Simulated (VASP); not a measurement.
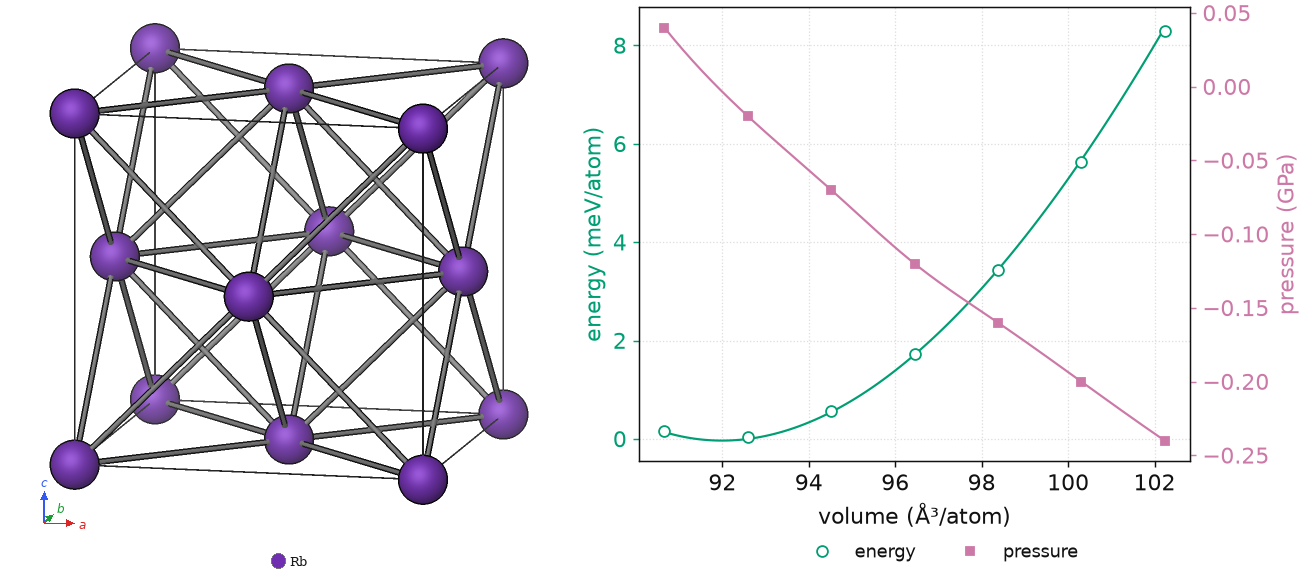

Plotted: energy and pressure against volume for Rb, space group Fm-3m (No. 225). The conventional cell is drawn beside the plot.

Cell as given: a = 5.148 Å, b = 5.148 Å, c = 5.148 Å, α = 60.00°, β = 60.00°, γ = 60.00°; 1 atom.

How it was computed, with VASP 6.6.1: plane-wave DFT, no spin polarisation; energies at scaled volumes of the given cell, shape and fractions fixed, counted from the fit's minimum, third-order Birch-Murnaghan fit. Level: PBE.

- k mesh: 6×6×6
- occupations: Fermi–Dirac
- smearing width: 0.05 eV
- potentials: VASP PAW PBE potentials, recommended
- wave cutoff: 520 eV

Question: Give the fitted equation-of-state parameters.

Answer: A third-order Birch–Murnaghan fit gives V0 = 91.99 Å³/atom, B0 = 2.8 GPa and B′ = 3.9.

Question: What does the pressure do across the range?

Answer: It falls from 0.04 GPa at volume 90.7 Å³/atom to −0.24 GPa at 102.2 Å³/atom, and changes sign near 91.9 Å³/atom.

Wall time of the runs: PBE equation of state (7 runs), 23 s to 2.8 min each; PBE single point, 26 s. They ran on one MPI rank of AMD EPYC 7R13 (Zen 3). Launch command: `mpirun -np 1 vasp_std > vasp.out`. Each time covers all that its run computed. The hosts were shared, so the times are rough.
